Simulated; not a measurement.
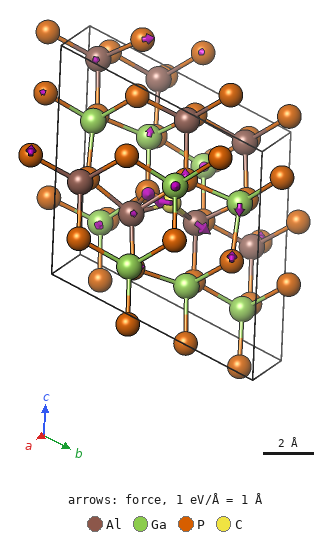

Starting geometry of a defect cell of composition Al8Ga8P16C (cell charge +1) with the computed forces as purple arrows. A ball-and-stick model of the cell of the calculation (origin shifted), seen from a free direction.

Case: C interstitial, charge +1, atoms relaxed at the host's cell.

These are results of DFT PBE, scalar-relativistic, plane waves, PAW, not measurements. Set-up: plane-wave cutoff 420 eV; k-point mesh 2 × 2 × 2; occupations gaussian; smearing width 0.01 eV; mesh shifted by (0.5, 0.5, 0.5); collinear spin; atoms relaxed in a fixed cell; force threshold 0.025 eV/Å; at most 45 steps.

### What follows when this structure is relaxed?

It isn't relaxed: the largest force vector, on a P atom, is 1.12 eV/Å. The final displacements have little in common with the starting forces (cosine between the two patterns 0.24). The largest move is that of the C atom, 0.74 Å along [1 −2 1]. Largest moves by element: C 0.74 Å, Al 0.53 Å, P 0.35 Å, Ga 0.15 Å. The lattice vectors keep their values. Among the contacts that change: Al–C 2.158 → 3.340 Å, Al–P 2.624 → 2.983 Å, Al–P 2.633 → 2.364 Å, Ga–P 2.733 → 2.559 Å. Among the angles between lasting bonds that change: Al–P–C 60.2° → 105.9°, Al–C–P 86.9° → 109.0°, P–Al–P 119.3° → 102.5°. Over 12 accepted moves (14 points after the start) the energy falls by 0.850 eV per cell of the calculation. The largest force component goes from 0.96 to 0.0066 eV/Å. The line search rejected the trial step at point 3 of the run, counted from 0. 1 step only repeated the SCF at the same geometry. The run took 11 min on 4 threads of Intel(R) Xeon(R) Platinum 8259CL CPU @ 2.50GHz (Skylake/Cascade Lake), with other jobs on the host, peak memory 2.3 GiB.

Limits of the set-up: the cell is charged, on a uniform background, and energies carry no finite-size correction.
